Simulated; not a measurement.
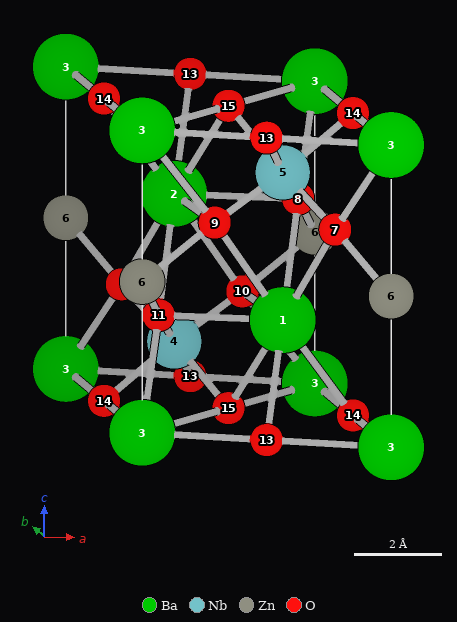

**Figure 1.** The structure (ball-and-stick view of the cell of the calculation, seen slightly off an axis; atoms are numbered from 1 in the order of the input).

**Ba₃Nb₂ZnO₉: field-gradient calculation (part 1 of 3)**

System: Ba₃Nb₂ZnO₉ (15 atoms in the cell).
Method: DFT, PBE, plane-wave PAW, default files, with spin-orbit coupling, frozen cores.

The structure derives from a Materials Project entry. It belongs to a series of runs on one base structure; here: spin-orbit coupling. Figures and captions count atoms from 1; the log counts them from 0 in places.

The input
```yaml
crystal:
  lattice:
    - [5.8714273033, 0.0, 0.0]
    - [-2.9357136516, 5.0848052011, 0.0]
    - [0.0, 0.0, 7.211807]
  atoms:
    - { symbol: Ba, position: [0.6666666667, 0.3333333333, 0.334453] }
    - { symbol: Ba, position: [0.3333333333, 0.6666666667, 0.665547] }
    - { symbol: Ba, position: [0.0, 0.0, 0.0] }
    - { symbol: Nb, position: [0.3333333333, 0.6666666667, 0.177265] }
    - { symbol: Nb, position: [0.6666666667, 0.3333333333, 0.822735] }
    - { symbol: Zn, position: [0.0, 0.0, 0.5] }
    - { symbol: O, position: [0.82801, 0.17199, 0.67551] }
    - { symbol: O, position: [0.82801, 0.65602, 0.67551] }
    - { symbol: O, position: [0.34398, 0.17199, 0.67551] }
    - { symbol: O, position: [0.65602, 0.82801, 0.32449] }
    - { symbol: O, position: [0.17199, 0.34398, 0.32449] }
    - { symbol: O, position: [0.17199, 0.82801, 0.32449] }
    - { symbol: O, position: [0.5, 0.0, 0.0] }
    - { symbol: O, position: [0.0, 0.5, 0.0] }
    - { symbol: O, position: [0.5, 0.5, 0.0] }
kpoints:
  mp_grid: { grid: [5, 5, 3] }
scf:
  occupations: { method: fermi_dirac, width: 0.02 }
hamiltonian:
  xc: pbe
  pseudopotentials: { kind: paw_fr, frozen_core: stored }
output:
  forces: true
  stress: true
  populations: true
  efg:
    quadrupole_moments_barn: { Ba: 0.236, Nb: -0.32, Zn: 0.122, O: -0.02558 }
  write_density: true
  write_potential: true
  elf: true
  volumetric_format: npy
magnetization:
  noncollinear: true
  spin_orbit: true
```

Hardware: 1 thread of AMD EPYC (Zen 4), 64 GiB of memory available, shared host.

Launch command:
```bash
dft run input.yaml --threads 1 --pin off --max-ram 3072MiB --backend cpu --events-out ev --progress --plain --runs-dir out
```

What the program printed
```
Engine: dft, x86_64-unknown-linux-gnu
Pseudopotentials: kind: paw_fr
Pseudopotential: Ba, paw_fr, valence charge 10, recommended cutoff 420 eV (normal), Ba.paw#standard-fr
Pseudopotential: Nb, paw_fr, valence charge 13, recommended cutoff 420 eV (normal), Nb.paw#standard-fr
Pseudopotential: Zn, paw_fr, valence charge 12, recommended cutoff 420 eV (normal), Zn.paw#standard-fr
Pseudopotential: O, paw_fr, valence charge 6, recommended cutoff 420 eV (normal), O.paw#standard-fr
Functional definition: PBE
  parameter kappa = 0.804
  parameter beta = 0.06672455060314922
  exchange = pbe_x(kappa = kappa, mu = beta*pi^2/3)
  correlation = pbe_c(beta = beta)
non-collinear run that drives no moment, with spin-orbit: no starting moment large enough to seed its density (crystal.atoms[].spin), no starting occupations that ask for one, no magnetisation constraint and no magnetic field, so the semilocal B_xc is pinned to zero
Crystal: 15 atoms, lattice volume = 215.309 Å³
Basis set: ecut = 420 eV, 4201 PW (Γ), exchange–correlation on 80×80×100 points (8 copies of the dense FFT grid, shifted against one another)
Bands: 152, of which v1, the nominal top of the filled ones, is band 122 counted from 1 (121 counted from 0)
Symmetry: 12 space group operations + 12 with time reversal
Magnetic group: BNS 164.86 (UNI 1316), of the structure as read, at distance tolerance 6.0e-5 Å
k-points: 12 of 75
Projection manifold: j_resolved (fully-relativistic pseudo-atomic orbitals)
Non-local potential: Ba, projectors of the file, l = 0: 3, l = 1: 4, l = 2: 4, l = 3: 4
Non-local potential: Nb, projectors of the file, l = 0: 3, l = 1: 4, l = 2: 4, l = 3: 2
Non-local potential: Zn, projectors of the file, l = 0: 2, l = 1: 4, l = 2: 6, l = 3: 2
Non-local potential: O, projectors of the file, l = 0: 2, l = 1: 4, l = 2: 2
PAW form: soft (Blöchl's): semilocal exchange-correlation on the pseudo side does not see the compensation charge
PAW one-centre angular grid: Ba, 194 points (default); XC on 64 Gauss nodes
PAW one-centre angular grid: Nb, 590 points (default); XC on 64 Gauss nodes
PAW one-centre angular grid: Zn, 590 points (default); XC on 64 Gauss nodes
PAW one-centre angular grid: O, 110 points (default); XC on 64 Gauss nodes
Initial density: superposition of atomic densities (chi_scale 0.1, normalization cell, long waves kept (reshape's long-wave potential 0.03 eV rms))
Initial wavefunctions: pseudopotential atomic-orbital guess
Functional: x = pbe(κ = 0.804, μ = 0.2195149727645171), c = pbe(β = 0.06672455060314922)
SCF iter   1: F=—  HF=-35418.431866 eV  |F-HF|=—  |Δ(HF+E_count)|=         —  Δρ=6.59e-2  dr2=1.43e1  dr2_m=0.00e0 (ungated)  ethr=3.10e-3  |M|=0.00e0 ∫|m|=0.00e0 μB  |m|>n=0.0e0 m-floor=0.0e0 τ_xc=0.0e0  β_m=0.30  ⟨swp⟩=8.2  Hψ=5059  notcnv=0  defer=76
preconditioner: auto → Resta (q_TF=auto, 2.482 Å⁻¹)  ε∞=5.3  [insulator: Δε(μ)=3.568 eV  Ē_g=12.148 eV  σ=0.020 eV  W_gap=1.00  n_scr=58 (ndim 8)  ℏωp=25.3 eV  f_vac=0.000  D(μ)=0.00/eV (n_scr^D=0)  ε∞_Penn≈5.3]
spin=Noncollinear: Resta preconditioning applied to the charge; magnetization (m_x, m_y, m_z) channels mix plain (no charge-response kernel on spin).
SCF iter   2: F=—  HF=-35415.977419 eV  |F-HF|=—  |Δ(HF+E_count)|=    2.45e0  Δρ=4.46e-2  dr2=6.32e0  dr2_m=0.00e0 (ungated)  ethr=3.10e-3  |M|=0.00e0 ∫|m|=0.00e0 μB  |m|>n=0.0e0 m-floor=0.0e0 τ_xc=0.0e0  β_m=0.57  ⟨swp⟩=3.0  Hψ=1518  notcnv=0  defer=278
SCF iter   3: F=—  HF=-35414.252303 eV  |F-HF|=—  |Δ(HF+E_count)|=    1.73e0  Δρ=1.27e-2  dr2=3.68e-1  dr2_m=0.00e0 (ungated)  ethr=3.10e-3  |M|=0.00e0 ∫|m|=0.00e0 μB  |m|>n=0.0e0 m-floor=0.0e0 τ_xc=0.0e0  β_m=0.59  ⟨swp⟩=3.2  Hψ=1618  notcnv=0  defer=292
SCF iter   4: F=—  HF=-35414.170836 eV  |F-HF|=—  |Δ(HF+E_count)|=   8.15e-2  Δρ=5.71e-3  dr2=1.01e-1  dr2_m=0.00e0 (ungated)  ethr=3.02e-4  |M|=0.00e0 ∫|m|=0.00e0 μB  |m|>n=0.0e0 m-floor=0.0e0 τ_xc=0.0e0  β_m=0.64  ⟨swp⟩=2.2  Hψ=1185  notcnv=0  defer=292
SCF iter   5: F=—  HF=-35414.152174 eV  |F-HF|=—  |Δ(HF+E_count)|=   1.87e-2  Δρ=2.33e-3  dr2=9.50e-3  dr2_m=0.00e0 (ungated)  ethr=8.27e-5  |M|=0.00e0 ∫|m|=0.00e0 μB  |m|>n=0.0e0 m-floor=0.0e0 τ_xc=0.0e0  β_m=0.61  ⟨swp⟩=2.7  Hψ=1552  notcnv=0  defer=292
SCF iter   6: F=—  HF=-35414.150984 eV  |F-HF|=—  |Δ(HF+E_count)|=   1.19e-3  Δρ=1.10e-3  dr2=1.93e-3  dr2_m=0.00e0 (ungated)  ethr=7.79e-6  |M|=0.00e0 ∫|m|=0.00e0 μB  |m|>n=0.0e0 m-floor=0.0e0 τ_xc=0.0e0  β_m=0.76  ⟨swp⟩=2.0  Hψ=1458  notcnv=0  defer=292
SCF iter   7: F=—  HF=-35414.151926 eV  |F-HF|=—  |Δ(HF+E_count)|=   9.42e-4  Δρ=6.22e-4  dr2=1.58e-3  dr2_m=0.00e0 (ungated)  ethr=1.59e-6  |M|=0.00e0 ∫|m|=0.00e0 μB  |m|>n=0.0e0 m-floor=0.0e0 τ_xc=0.0e0  β_m=0.73  ⟨swp⟩=2.0  Hψ=1516  notcnv=0  defer=292
SCF iter   8: F=—  HF=-35414.151689 eV  |F-HF|=—  |Δ(HF+E_count)|=   2.37e-4  Δρ=1.76e-4  dr2=9.79e-5  dr2_m=0.00e0 (ungated)  ethr=1.30e-6  |M|=0.00e0 ∫|m|=0.00e0 μB  |m|>n=0.0e0 m-floor=0.0e0 τ_xc=0.0e0  β_m=0.75  ⟨swp⟩=2.0  Hψ=1111  notcnv=0  defer=292
SCF iter   9: F=—  HF=-35414.151604 eV  |F-HF|=—  |Δ(HF+E_count)|=   8.59e-5  Δρ=1.06e-4  dr2=2.81e-5  dr2_m=0.00e0 (ungated)  ethr=8.03e-8  |M|=0.00e0 ∫|m|=0.00e0 μB  |m|>n=0.0e0 m-floor=0.0e0 τ_xc=0.0e0  β_m=0.65  ⟨swp⟩=2.0  Hψ=1477  notcnv=0  defer=292
SCF iter  10: F=—  HF=-35414.151600 eV  |F-HF|=—  |Δ(HF+E_count)|=   4.03e-6  Δρ=4.06e-5  dr2=4.03e-6  dr2_m=0.00e0 (ungated)  ethr=2.30e-8  |M|=0.00e0 ∫|m|=0.00e0 μB  |m|>n=0.0e0 m-floor=0.0e0 τ_xc=0.0e0  β_m=0.82  ⟨swp⟩=2.0  Hψ=1133  notcnv=0  defer=292
SCF iter  11: F=—  HF=-35414.151599 eV  |F-HF|=—  |Δ(HF+E_count)|=   4.13e-7  Δρ=8.30e-6  dr2=1.55e-7  dr2_m=0.00e0 (ungated)  ethr=3.30e-9  |M|=0.00e0 ∫|m|=0.00e0 μB  |m|>n=0.0e0 m-floor=0.0e0 τ_xc=0.0e0  β_m=0.91  ⟨swp⟩=2.0  Hψ=1289  notcnv=0  defer=292
SCF iter  12: F=-35414.151599 eV  HF=-35414.151599 eV  |F-HF|=6.96e-9  |Δ(HF+E_count)|=   1.48e-8  Δρ=2.12e-6  dr2=8.96e-9  dr2_m=0.00e0 (ungated)  ethr=8.20e-11  |M|=0.00e0 ∫|m|=0.00e0 μB  |m|>n=0.0e0 m-floor=0.0e0 τ_xc=0.0e0  ⟨swp⟩=22.1  Hψ=8797  notcnv=0
SCF 1 converged in 12 iterations: F = -35414.151599 eV  dr2 = 8.96e-9
  greatest PAW one-centre occupation: 0.999 electrons in one spin orbital (limit 2), on the Nb atom at site 4 (counted from 0), in its partial waves of l = 0
```

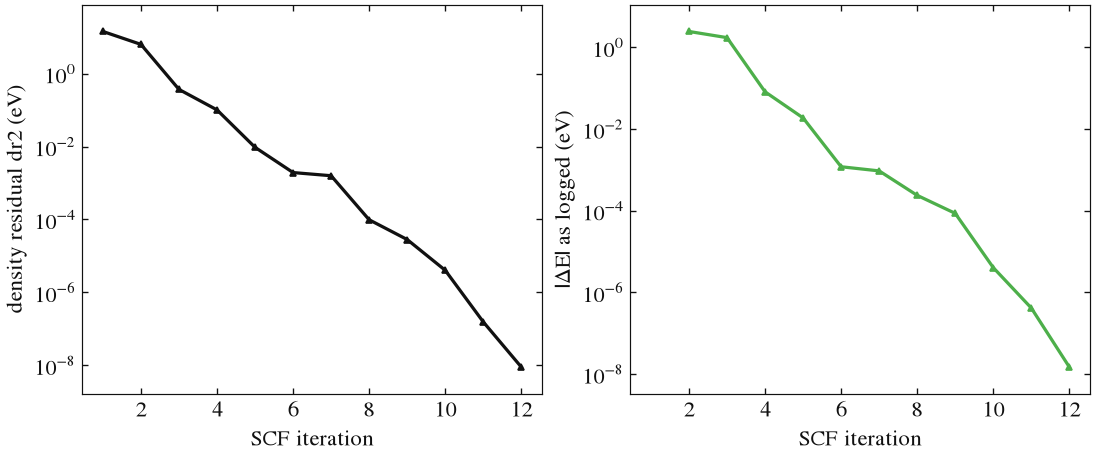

**Figure 2.** Convergence of the self-consistent field: density residual dr2 and size of the energy change against the SCF iteration. The residual falls at every step.

```
SCF converged after 12 iterations
Magnetization: |M| = 0.0000 μB,  M = (+0.0000, +0.0000, +0.0000) μB
Absolute magnetization: 0.0000 μB (∫|m|)
  site 0: m = (+0.0000, +0.0000, +0.0000) μB, |m| = 0.0000 μB  (R = 1.21 Å)
  site 1: m = (+0.0000, +0.0000, +0.0000) μB, |m| = 0.0000 μB  (R = 1.21 Å)
  site 2: m = (+0.0000, +0.0000, +0.0000) μB, |m| = 0.0000 μB  (R = 1.21 Å)
  site 3: m = (+0.0000, +0.0000, +0.0000) μB, |m| = 0.0000 μB  (R = 0.81 Å)
  site 4: m = (+0.0000, +0.0000, +0.0000) μB, |m| = 0.0000 μB  (R = 0.81 Å)
  site 5: m = (+0.0000, +0.0000, +0.0000) μB, |m| = 0.0000 μB  (R = 0.89 Å)
  site 6: m = (+0.0000, +0.0000, +0.0000) μB, |m| = 0.0000 μB  (R = 0.81 Å)
  site 7: m = (+0.0000, +0.0000, +0.0000) μB, |m| = 0.0000 μB  (R = 0.81 Å)
  site 8: m = (+0.0000, +0.0000, +0.0000) μB, |m| = 0.0000 μB  (R = 0.81 Å)
  site 9: m = (+0.0000, +0.0000, +0.0000) μB, |m| = 0.0000 μB  (R = 0.81 Å)
  site 10: m = (+0.0000, +0.0000, +0.0000) μB, |m| = 0.0000 μB  (R = 0.81 Å)
  site 11: m = (+0.0000, +0.0000, +0.0000) μB, |m| = 0.0000 μB  (R = 0.81 Å)
  site 12: m = (+0.0000, +0.0000, +0.0000) μB, |m| = 0.0000 μB  (R = 0.88 Å)
  site 13: m = (+0.0000, +0.0000, +0.0000) μB, |m| = 0.0000 μB  (R = 0.88 Å)
  site 14: m = (+0.0000, +0.0000, +0.0000) μB, |m| = 0.0000 μB  (R = 0.88 Å)
Free energy (F): -35414.151599 eV
Harris-Foulkes:  -35414.151599 eV  (|F-HF|=6.96e-9)
Internal energy: -35414.151599 eV  (E = F + TS)
E sigma→0 (E₀):  -35414.151599 eV
Fermi energy:    10.735093 eV
--- Per-component energies (eV) ---
  E_band       = -219.725597
  E_kinetic    = 2996.890050
  E_local      = -7468.510162  (includes V_loc(G=0)·N_el)
  E_nonlocal   = 1450.935432
  E_hartree    = 2792.179068
  E_xc         = -1660.846017
  E_vxc        = -1737.497103  (∫ρ·V_xc dr)
  E_paw        = -25091.250430  (= ΣΔE_a)
  E_vpaw       = -1045.919143  (= ΣTr[D̂ρ^β])
  E_aug_tail   = 0.021622  (compensation charges beyond the density's cutoff)
  E_ewald      = -8433.571164
  E_smearing   = -0.000000  (= −TS)
  E_closure    = 0.000000  (closes the sum)
  Σ components = -35414.151599   (vs F -35414.151599, Δ=0.00e0)
--- Forces (eV/Å), atoms counted from 1 ---
  atom   1  Ba     0.00000000     0.00000000     0.00765201
  atom   2  Ba    -0.00000000     0.00000000    -0.00765201
  atom   3  Ba     0.00000000     0.00000000     0.00000000
  atom   4  Nb     0.00000000    -0.00000000     0.35710818
  atom   5  Nb    -0.00000000     0.00000000    -0.35710818
  atom   6  Zn    -0.00000000     0.00000000     0.00000000
  atom   7  O     -0.36774969     0.21232038     0.28373385
  atom   8  O     -0.00000000    -0.42464076     0.28373385
  atom   9  O      0.36774969     0.21232038     0.28373385
  atom  10  O     -0.36774969    -0.21232038    -0.28373385
  atom  11  O      0.00000000     0.42464076    -0.28373385
  atom  12  O      0.36774969    -0.21232038    -0.28373385
  atom  13  O      0.00000000    -0.00000000    -0.00000000
  atom  14  O      0.00000000     0.00000000     0.00000000
  atom  15  O      0.00000000    -0.00000000     0.00000000
  max |Σ_I F_I| component: 1.11e-16 eV/Å
--- Stress (GPa, compression-positive) ---
       -3.547130       0.000000      -0.000000
        0.000000      -3.547130      -0.000000
       -0.000000      -0.000000      -3.404210
  P = ⅓ Tr σ = -3.4995 GPa (-34.995 kbar)
--- PAW observables at the nuclei: V_zz in 10²¹ V/m², potentials from the cell's mean, atoms counted from 1 ---
  atom   1  Ba V_zz =    +0.405381   η = 0.0000   by run symmetry: allowed   C_q = +2.3133 MHz
            electrostatic potential = -9638.419154 V   contact ρ = none
  atom   2  Ba V_zz =    +0.405381   η = 0.0000   by run symmetry: allowed   C_q = +2.3133 MHz
            electrostatic potential = -9638.419154 V   contact ρ = none
  atom   3  Ba V_zz =    -0.345936   η = 0.0000   by run symmetry: allowed   C_q = -1.9741 MHz
            electrostatic potential = -9638.589360 V   contact ρ = none
  atom   4  Nb V_zz =    +0.897202   η = 0.0000   by run symmetry: allowed   C_q = -6.9422 MHz
            electrostatic potential = -6138.146378 V   contact ρ = none
  atom   5  Nb V_zz =    +0.897202   η = 0.0000   by run symmetry: allowed   C_q = -6.9422 MHz
            electrostatic potential = -6138.146378 V   contact ρ = none
  atom   6  Zn V_zz =    -0.326862   η = 0.0000   by run symmetry: allowed   C_q = -0.9642 MHz
            electrostatic potential = -3948.072031 V   contact ρ = none
  atom   7  O  V_zz =    +2.057108   η = 0.0043   by run symmetry: allowed   C_q = -1.2724 MHz
            electrostatic potential = -627.379569 V   contact ρ = none
  atom   8  O  V_zz =    +2.057108   η = 0.0043   by run symmetry: allowed   C_q = -1.2724 MHz
            electrostatic potential = -627.379569 V   contact ρ = none
  atom   9  O  V_zz =    +2.057108   η = 0.0043   by run symmetry: allowed   C_q = -1.2724 MHz
            electrostatic potential = -627.379569 V   contact ρ = none
  atom  10  O  V_zz =    +2.057108   η = 0.0043   by run symmetry: allowed   C_q = -1.2724 MHz
            electrostatic potential = -627.379569 V   contact ρ = none
  atom  11  O  V_zz =    +2.057108   η = 0.0043   by run symmetry: allowed   C_q = -1.2724 MHz
            electrostatic potential = -627.379569 V   contact ρ = none
  atom  12  O  V_zz =    +2.057108   η = 0.0043   by run symmetry: allowed   C_q = -1.2724 MHz
            electrostatic potential = -627.379569 V   contact ρ = none
  atom  13  O  V_zz =    +2.185607   η = 0.0605   by run symmetry: allowed   C_q = -1.3518 MHz
            electrostatic potential = -627.415918 V   contact ρ = none
  atom  14  O  V_zz =    +2.185607   η = 0.0605   by run symmetry: allowed   C_q = -1.3518 MHz
            electrostatic potential = -627.415918 V   contact ρ = none
  atom  15  O  V_zz =    +2.185607   η = 0.0605   by run symmetry: allowed   C_q = -1.3518 MHz
            electrostatic potential = -627.415918 V   contact ρ = none
--- Band table (eV; the first three rows and the last of 12) ---
  k-point 0: bands = ["-45.2798", "-45.2798", "-45.2786", "-45.2786", "-22.8625", "-22.8625", "-22.8401", "-22.8401", "-20.7941", "-20.7941", "-20.7914", "-20.7914", "-20.7616", "-20.7616", "-20.7548", "-20.7548", "-15.6904", "-15.6904", "-15.5962", "-15.5962", "-15.4738", "-15.4738", "-7.3125", "-7.3125", "-6.8472", "-6.8472", "-6.8430", "-6.8430", "-6.8427", "-6.8427", "-6.6511", "-6.6511", "-6.6091", "-6.6091", "-6.5805", "-6.5805", "-6.3065", "-6.3065", "-6.2370", "-6.2370", "-2.4005", "-2.4005", "-2.3507", "-2.3507", "-2.1931", "-2.1931", "-0.6017", "-0.6017", "-0.5753", "-0.5753", "-0.4278", "-0.4278", "-0.3563", "-0.3563", "-0.2419", "-0.2419", "-0.2015", "-0.2015", "4.6040", "4.6040", "4.6177", "4.6177", "5.0049", "5.0049", "5.1102", "5.1102", "5.1361", "5.1361", "5.2062", "5.2062", "5.2575", "5.2575", "5.2640", "5.2640", "5.4962", "5.4962", "6.0909", "6.0909", "6.4050", "6.4050", "6.5505", "6.5505", "6.8586", "6.8586", "7.0298", "7.0298", "7.1281", "7.1281", "7.2174", "7.2174", "7.2925", "7.2925", "7.3088", "7.3088", "7.9574", "7.9574", "7.9802", "7.9802", "8.2941", "8.2941", "8.2964", "8.2964", "8.3105", "8.3105", "8.6465", "8.6465", "8.6798", "8.6798", "8.8675", "8.8675", "8.9270", "8.9270", "8.9335", "8.9335", "8.9404", "8.9404", "9.0367", "9.0367", "9.0802", "9.0802", "9.1335", "9.1335", "12.1277", "12.1277", "12.2784", "12.2784", "12.3327", "12.3327", "13.6430", "13.6430", "13.6691", "13.6691", "13.7720", "13.7720", "14.2826", "14.2826", "14.2842", "14.2842", "14.9261", "14.9261", "16.0787", "16.0787", "16.0894", "16.0894", "16.3670", "16.3670", "16.4106", "16.4106", "16.4334", "16.4334", "16.4902", "16.4902"]
```

Time and hardware: the run behind this (15 atoms in its input) needed 1.8 min (wall time) on one thread of AMD EPYC 9R14 (Zen 4). The machine was shared with other jobs. The program was a development build.
